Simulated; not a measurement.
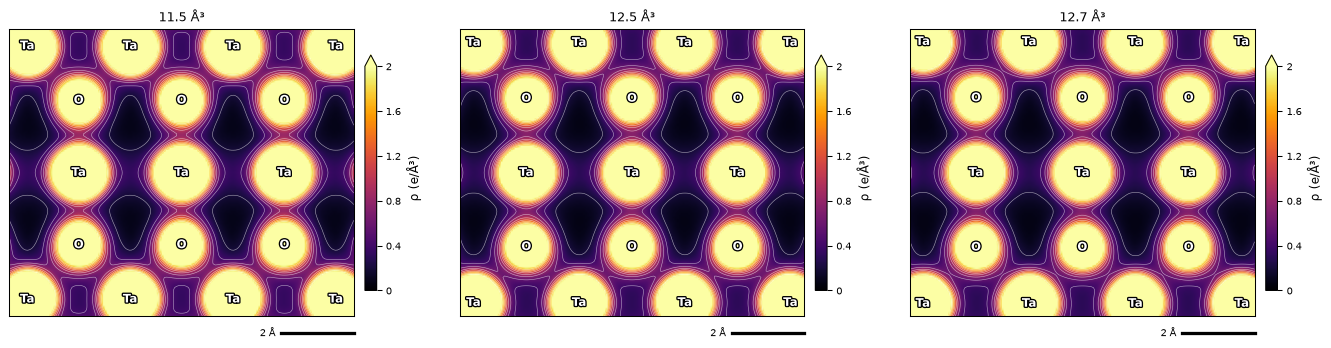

TaO$_{2}$. The valence pseudo-density of cells scaled evenly to different volumes (given per atom above each panel), on the (110) plane of each (indices in the axes of the cell below), at one length scale and on one colour scale.

A structure from a database of computed crystals, not necessarily the ambient phase.

Computed with an electronic-structure code, Kohn-Sham DFT of a periodic cell, PBE, built-in PAW.

In a PAW calculation such maps are meaningful between the atoms, not at the nuclei.

The largest cell:

```cif
data_structure
_symmetry_space_group_name_H-M 'P 1'
_symmetry_Int_Tables_number 1
_cell_length_a 5.1054
_cell_length_b 5.1054
_cell_length_c 2.9325
_cell_angle_alpha 90.000
_cell_angle_beta 90.000
_cell_angle_gamma 90.000
_cell_volume 76.43
loop_
_atom_site_label
_atom_site_type_symbol
_atom_site_fract_x
_atom_site_fract_y
_atom_site_fract_z
_atom_site_occupancy
Ta1 Ta 0.50000 0.50000 0.00000 1
Ta2 Ta 0.00000 0.00000 0.50000 1
O1 O 0.78528 0.78528 0.00000 1
O2 O 0.21472 0.21472 0.00000 1
O3 O 0.28528 0.71472 0.50000 1
O4 O 0.71472 0.28528 0.50000 1
```

| volume (Å³/atom) | Ta–O contact in the plane (Å) | ρ at its midpoint (e/Å³) | pressure (GPa) | 
| --- | --- | --- | --- |
| 11.54 | 1.993 | 0.865 | 10.0 | 
| 12.26 | 2.033 | ? | ? | 
| 12.50 | 2.047 | 0.757 | −10.3 | 
| 12.74 | 2.060 | 0.734 | −14.1 | 

Estimate the missing row, and compare with the calculation.

Answer. Over the known rows ln ρ falls by 2.46 per Å of Ta–O distance (a least-squares line), which gives 0.784 e/Å³ at 2.033 Å; the calculation gives 0.782 e/Å³. For the pressure, a straight line in volume between the neighbouring rows gives −5.2 GPa; the calculation gives −6.0, lower because pressure rises ever faster on compression.

Time and hardware: 4 timed runs behind this (PBE single point; inputs of 6 atoms) took 4.3 to 4.4 s of wall time each, on 2 threads of Arm Neoverse V1. Launch command: `dft run input.yaml --threads 2 --pin off --max-ram 5120MiB --backend cpu --events-out ev --progress --plain --runs-dir out`. The hosts were shared with other jobs. The program was a development build.
